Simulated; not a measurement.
**GdFe₄B: density-of-states calculation (part 2 of 3)**

GdFe₄B (disordered cell, 18 atoms in the cell); DFT PBE, scalar-relativistic, plane waves, PAW, spin-polarised; cutoff 420 eV, 2×2×2 k-mesh, Gaussian smearing of 0.05 eV, collinear spins. The structure derives from a Materials Project entry. It belongs to a series of runs on one base structure; here: the glass on a finer mesh.

Geometry of the input (Å; fractional positions):
```
6.3047  0.0000  0.0000
0.0000  6.3047  0.0000
0.0000  0.0000  6.3047
B  0.8278  0.3500  0.8482
B  0.5013  0.6558  0.3519
B  0.4109  0.5004  0.1486
Fe 0.1273  0.3749  0.0040
Fe 0.2391  0.0443  0.8762
Fe 0.4084  0.9061  0.5525
Fe 0.5613  0.8899  0.0640
Fe 0.7004  0.0758  0.6994
Fe 0.5122  0.2840  0.9368
Fe 0.6687  0.4485  0.5680
Fe 0.8721  0.1112  0.0582
Fe 0.5804  0.1905  0.3212
Fe 0.7442  0.5179  0.1442
Fe 0.4316  0.6380  0.8118
Fe 0.7661  0.8476  0.3774
Gd -0.0295  0.7278  0.7529
Gd 0.1472  0.3029  0.5000
Gd 0.1313  0.7769  0.2164
```

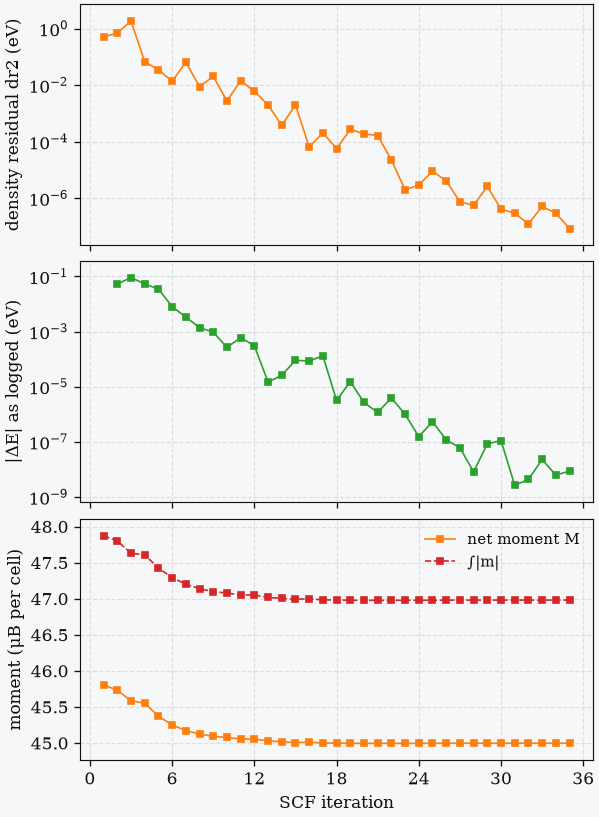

Convergence of the self-consistent field: density residual dr2, size of the energy change and magnetic moment against the SCF iteration. The residual falls unevenly and jumps up by a factor of two or more 10 times on the way down. The net moment goes from 45.8 to 45.0 μB per cell.

```
SCF converged after 35 iterations
Magnetization: 44.9973 μB (149.9986 up, 105.0014 down)
Absolute magnetization: 46.9827 μB (∫|ρ↑−ρ↓|, with the PAW one-centre terms)
Spin contamination: 0.7503 ħ² per cell (⟨S²⟩ above its minimum at these occupations)
Per-site moments (μB) at R_I (Å): [(-0.12471894922985688, 0.8350406423101381), (-0.05294592912058877, 0.7057815020238192), (-0.06325280403021878, 0.7057815020238192), (1.353497668942916, 0.8804972196525596), (2.0431523507937945, 0.9581056681780353), (1.9474254510359315, 0.8686814143115507), (2.4734931791031722, 0.977450854025243), (2.1211274721057665, 0.876431257216823), (1.8133724296733018, 0.8303936115353165), (1.9323437133072212, 0.8761962798446454), (1.8982455808954963, 0.8350406423101381), (2.408849793988483, 0.9565536560960858), (2.1066439076301404, 0.8682375882873108), (2.3731492741898226, 0.94786448242763), (1.643529774445297, 0.8530646334976887), (6.79194408433957, 1.0791735043108739), (6.797680741695535, 1.2110869719785158), (6.787201327588984, 1.0378127529252557)]
Free energy (F): -82227.629207 eV
Harris-Foulkes:  -82227.629207 eV  (|F-HF|=8.19e-8)
Internal energy: -82227.610562 eV  (E = F + TS)
E sigma→0 (E₀):  -82227.619885 eV
Entropy (-TS):   -0.018646 eV (-1.036 meV/atom)
Fermi energy:    15.644627 eV
--- Per-component energies (eV) ---
  E_band       = -2890.030859
  E_kinetic    = 5570.110457
  E_local      = -36799.862529  (includes V_loc(G=0)·N_el)
  E_nonlocal   = 3535.590027
  E_hartree    = 15710.572156
  E_xc         = -2209.036899
  E_vxc        = -2692.521207  (∫ρ·V_xc dr)
  E_paw        = -35989.472238  (= ΣΔE_a)
  E_vpaw       = -3924.505956  (= ΣTr[D̂ρ^β])
  E_aug_tail   = 0.010285  (compensation charges beyond the density's cutoff)
  E_ewald      = -32045.521822
  E_smearing   = -0.018646  (= −TS)
  E_closure    = -0.000000  (closes the sum)
  Σ components = -82227.629207   (vs F -82227.629207, Δ=0.00e0)
--- Forces (eV/Å), atoms counted from 1 ---
  atom   1  B      0.37497875     0.05179733    -0.13171376
  atom   2  B      0.32415712    -0.06910500     0.00312261
  atom   3  B      0.05072689    -0.39910487    -0.12804084
  atom   4  Fe     0.18204734     0.34789875    -0.05915388
  atom   5  Fe     0.43409631    -0.14628135    -0.19049752
  atom   6  Fe     0.35044891    -0.37546707    -0.14123285
  atom   7  Fe    -0.35138265    -0.26548156     0.03909580
  atom   8  Fe    -0.16663980     0.25989432    -0.34153544
  atom   9  Fe    -0.27886938    -0.08918839    -0.08139282
  atom  10  Fe     0.02039621     0.20364366     0.30888961
  atom  11  Fe    -0.13069146     0.33205116     0.07707742
  atom  12  Fe    -0.08762490     0.07982832    -0.08048948
  atom  13  Fe     0.13905357    -0.32804539     0.14755558
  atom  14  Fe    -0.14516364    -0.27900285     0.11665998
  atom  15  Fe    -0.67400805     0.05361760     0.23121249
  atom  16  Gd    -0.51730883     0.30074537     0.08236095
  atom  17  Gd    -0.10350683    -0.29487819    -0.17615204
  atom  18  Gd     0.57921655     0.61708057     0.32423156
  max |Σ_I F_I| component: 7.39e-5 eV/Å
--- Stress (GPa, compression-positive) ---
       -1.941867      -1.489263       1.578834
       -1.489263       1.374633       2.424027
        1.578834       2.424037      -1.693701
  P = ⅓ Tr σ = -0.7536 GPa (-7.536 kbar)
--- Band table (eV; the first three rows and the last of 16) ---
  k-point 0 ↑: bands = ["-72.6102", "-72.5803", "-72.5475", "-72.4682", "-72.4563", "-72.3438", "-72.2679", "-72.1699", "-72.1596", "-72.1128", "-71.9639", "-71.7705", "-38.7578", "-38.7334", "-38.7093", "-38.6746", "-38.6644", "-38.6448", "-38.6385", "-38.6193", "-38.5931", "-38.5812", "-38.5682", "-38.5396", "-38.4952", "-38.4916", "-38.4501", "-38.4306", "-38.3924", "-38.3729", "-38.3374", "-38.3160", "-38.2861", "-38.2646", "-38.2599", "-38.2332", "-38.2056", "-38.1948", "-38.1495", "-38.1398",
      "-38.1385", "-38.0925", "-38.0707", "-38.0045", "-37.9816", "-37.8752", "-37.8240", "-37.7320", "-29.2064", "-28.5436", "-28.3962", "-6.8058", "-6.6437", "-6.5689", "-6.4818", "-6.1003", "-6.0472", "-6.0211", "-5.9072", "-5.6562", "5.6906", "7.5549", "9.0704", "9.8274", "10.4432", "10.6008", "10.8297", "11.0224", "11.2723", "11.3328", "11.3441", "11.3634", "11.3729", "11.3800", "11.4108", "11.4252", "11.4803", "11.5659", "11.6579", "11.7451",
      "11.8095", "11.8304", "11.8848", "11.8971", "11.9097", "11.9313", "11.9399", "11.9617", "11.9792", "12.0188", "12.0429", "12.0594", "12.0744", "12.0846", "12.0979", "12.1398", "12.1935", "12.2408", "12.3156", "12.4358", "12.4468", "12.4858", "12.5028", "12.5947", "12.7003", "12.7254", "12.7855", "12.8387", "12.8597", "12.9812", "13.0493", "13.0691", "13.1790", "13.2598", "13.2874", "13.3564", "13.3987", "13.4914", "13.5251", "13.5753",
      "13.6244", "13.6391", "13.6933", "13.7634", "13.7892", "13.8193", "13.9712", "14.0009", "14.0409", "14.1414", "14.1888", "14.2416", "14.3103", "14.3942", "14.4538", "14.5043", "14.5677", "14.6051", "14.6603", "14.7220", "14.8139", "14.8753", "14.9270", "14.9659", "14.9874", "15.0605", "15.1479", "15.2614", "15.3041", "15.4112", "15.7031", "16.0248", "16.1100", "16.3271", "16.5789", "16.7528", "17.1931", "17.2266", "17.4042", "17.9438",
      "18.0968", "18.2139", "18.3022", "18.3819", "19.0426", "19.2564", "19.4154", "19.7001", "20.1900", "20.3264", "20.6475", "20.8095", "21.2954", "21.5155", "21.8281", "22.0523", "22.3836", "22.4969", "22.9219", "23.0394", "23.6941", "24.0718", "24.2542", "24.5959", "24.9402", "25.2508", "25.6088", "25.8914", "26.0157", "26.3259", "26.4761", "26.7485", "26.9292", "27.3272", "27.5197", "27.7093", "28.1780", "28.4340", "28.7913", "29.0105",
      "29.2744", "29.3549", "29.6627", "29.7125", "29.8942", "30.1343", "30.2080", "30.2579", "30.4793", "30.6660", "30.9056", "31.1834", "31.4355", "31.6401", "31.8686", "31.9173", "32.1204", "32.3561", "32.7566", "32.9602", "33.2244", "33.3542", "33.5800", "33.7676", "34.2288", "34.5221", "34.6879", "35.0096", "35.1254", "35.3450", "35.4321", "35.7010", "35.8875", "36.3503", "36.5322", "36.7605", "36.9825", "37.1158", "37.4776", "37.6475",
      "37.9036", "38.0471", "38.2549", "38.5349", "38.7030", "39.1266", "39.3225", "39.5594", "39.8467", "40.0139", "40.2961", "40.3913", "40.5614", "40.8563"]
  k-point 1 ↑: bands = ["-72.6100", "-72.5803", "-72.5476", "-72.4684", "-72.4563", "-72.3437", "-72.2679", "-72.1699", "-72.1596", "-72.1128", "-71.9639", "-71.7705", "-38.7545", "-38.7392", "-38.7084", "-38.6742", "-38.6610", "-38.6414", "-38.6358", "-38.6215", "-38.5956", "-38.5841", "-38.5730", "-38.5385", "-38.5026", "-38.4881", "-38.4417", "-38.4320", "-38.3906", "-38.3720", "-38.3375", "-38.3150", "-38.2889", "-38.2651", "-38.2595", "-38.2325", "-38.2062", "-38.1957", "-38.1499", "-38.1398",
      "-38.1376", "-38.0907", "-38.0729", "-38.0042", "-37.9819", "-37.8753", "-37.8240", "-37.7320", "-29.2063", "-28.5379", "-28.4021", "-6.7917", "-6.6500", "-6.5624", "-6.3687", "-6.1487", "-6.0664", "-5.9761", "-5.8935", "-5.7932", "5.9347", "7.2339", "8.9365", "10.1416", "10.3386", "10.7829", "10.9018", "11.0146", "11.1729", "11.2623", "11.3294", "11.3398", "11.3588", "11.3685", "11.3936", "11.4159", "11.4445", "11.5018", "11.6390", "11.7343",
      "11.8176", "11.8331", "11.8871", "11.9007", "11.9057", "11.9233", "11.9317", "11.9579", "11.9814", "12.0168", "12.0333", "12.0538", "12.0697", "12.0844", "12.0912", "12.1221", "12.1758", "12.1974", "12.3217", "12.3768", "12.4374", "12.5334", "12.5994", "12.6544", "12.6900", "12.8118", "12.8250", "12.8612", "12.8994", "12.9875", "13.0572", "13.1232", "13.1724", "13.2091", "13.2440", "13.2899", "13.3608", "13.3997", "13.4833", "13.5183",
      "13.5853", "13.6053", "13.7062", "13.8305", "13.8837", "13.9420", "14.0194", "14.0379", "14.1169", "14.1401", "14.2106", "14.2646", "14.2787", "14.3430", "14.4403", "14.4922", "14.5117", "14.5298", "14.6706", "14.7238", "14.7896", "14.8807", "14.9673", "15.0516", "15.1384", "15.1605", "15.2663", "15.4546", "15.4797", "15.5213", "15.7562", "15.8113", "16.1307", "16.1610", "16.3819", "16.7256", "16.8692", "17.0846", "17.4213", "17.6200",
      "17.8678", "18.0289", "18.3867", "18.5450", "18.9570", "19.4644", "19.5773", "19.8050", "20.1035", "20.5550", "20.7374", "20.9120", "21.5490", "21.8712", "21.9723", "22.1721", "22.5162", "22.6441", "23.0175", "23.3757", "23.4196", "23.8256", "23.9446", "24.2039", "24.8521", "25.0897", "25.3299", "25.7210", "25.8381", "26.1689", "26.3144", "26.5226", "26.9377", "27.2458", "27.3548", "27.6762", "27.8158", "27.9351", "28.3015", "28.6037",
      "28.8829", "29.1246", "29.4585", "29.4853", "29.7302", "30.2009", "30.5096", "30.6098", "30.9777", "31.1322", "31.3010", "31.7254", "31.8752", "32.0578", "32.2829", "32.7432", "32.8799", "33.0441", "33.1947", "33.3487", "33.4644", "33.5849", "33.8497", "34.2231", "34.4848", "34.6347", "34.8149", "35.0643", "35.0988", "35.3148", "35.6367", "35.8757", "35.9471", "36.1356", "36.3444", "36.4586", "36.7226", "36.8337", "36.9474", "37.3378",
      "37.5258", "37.8969", "38.0041", "38.2783", "38.4137", "38.5305", "38.9802", "39.1049", "39.2612", "39.4160", "39.7023", "39.9228", "40.2581", "40.5865"]
  k-point 2 ↑: bands = ["-72.6098", "-72.5808", "-72.5474", "-72.4678", "-72.4568", "-72.3437", "-72.2679", "-72.1698", "-72.1596", "-72.1128", "-71.9639", "-71.7705", "-38.7541", "-38.7350", "-38.7098", "-38.6783", "-38.6601", "-38.6479", "-38.6322", "-38.6244", "-38.5931", "-38.5873", "-38.5654", "-38.5406", "-38.4953", "-38.4922", "-38.4422", "-38.4319", "-38.3939", "-38.3731", "-38.3425", "-38.3062", "-38.2863", "-38.2685", "-38.2608", "-38.2273", "-38.2079", "-38.1968", "-38.1537", "-38.1388",
      "-38.1358", "-38.0925", "-38.0703", "-38.0050", "-37.9821", "-37.8753", "-37.8240", "-37.7320", "-29.2062", "-28.5438", "-28.3963", "-6.8069", "-6.6523", "-6.5659", "-6.4555", "-6.1145", "-6.0600", "-6.0181", "-5.9026", "-5.6589", "5.8908", "7.4088", "8.8702", "9.8287", "10.5279", "10.6300", "10.7445", "10.9630", "11.2906", "11.3402", "11.3436", "11.3470", "11.3730", "11.3815", "11.4033", "11.4215", "11.4899", "11.5877", "11.6768", "11.7295",
      "11.7978", "11.8554", "11.8713", "11.8925", "11.9042", "11.9345", "11.9456", "11.9777", "11.9963", "12.0200", "12.0291", "12.0507", "12.0737", "12.0881", "12.1054", "12.1400", "12.1991", "12.2301", "12.2736", "12.3135", "12.4914", "12.5185", "12.5877", "12.6139", "12.6839", "12.7176", "12.7777", "12.8027", "12.8972", "12.9591", "13.0596", "13.0972", "13.1477", "13.1922", "13.2327", "13.3016", "13.3384", "13.4531", "13.4822", "13.5707",
      "13.5969", "13.6675", "13.7380", "13.7831", "13.8356", "13.9168", "13.9522", "13.9889", "14.0762", "14.1679", "14.2177", "14.2798", "14.3038", "14.4455", "14.4711", "14.5139", "14.5431", "14.5958", "14.6257", "14.6516", "14.7182", "14.7284", "14.9125", "15.0257", "15.0563", "15.2522", "15.2793", "15.3712", "15.4309", "15.5638", "15.6575", "16.1322", "16.1752", "16.3030", "16.3664", "16.6425", "16.8672", "17.0585", "17.6440", "17.9157",
      "18.0164", "18.1856", "18.2794", "18.5665", "19.0448", "19.2037", "19.6094", "19.6697", "20.1941", "20.4396", "20.6192", "21.1989", "21.4268", "21.6643", "21.8277", "21.9502", "22.4537", "22.7097", "23.1293", "23.3051", "23.6254", "23.7511", "24.1974", "24.2860", "24.5845", "24.8874", "25.3233", "25.8000", "25.9743", "26.1853", "26.6246", "26.8420", "26.9977", "27.2614", "27.3612", "27.5776", "27.8249", "28.0653", "28.4326", "28.7564",
      "29.0690", "29.3236", "29.4569", "29.7101", "30.0204", "30.2241", "30.5393", "30.7077", "30.9147", "31.1056", "31.2836", "31.3679", "31.6400", "31.8129", "32.0782", "32.2350", "32.6157", "32.6997", "32.9424", "32.9853", "33.2185", "33.4386", "33.7279", "33.8679", "33.9964", "34.5097", "34.6105", "34.8301", "35.1316", "35.3238", "35.6632", "35.9024", "36.1472", "36.3129", "36.4342", "36.5551", "36.7024", "36.9499", "37.2382", "37.4101",
      "37.5970", "37.9156", "38.1977", "38.2702", "38.4699", "38.7239", "38.9342", "39.3414", "39.4840", "39.6210", "39.8577", "40.0945", "40.1994", "40.3681"]
```

The PBE single point behind this (18 atoms in its input) took 59 s of wall time on 8 threads of Arm Neoverse V1, with a peak memory of 2.4 GiB. Launch command: `dft run input.yaml --threads 8 --pin off --max-ram 14336MiB --backend cpu --events-out ev --progress --plain --runs-dir out`. The host was shared with other jobs. The program was a development build.
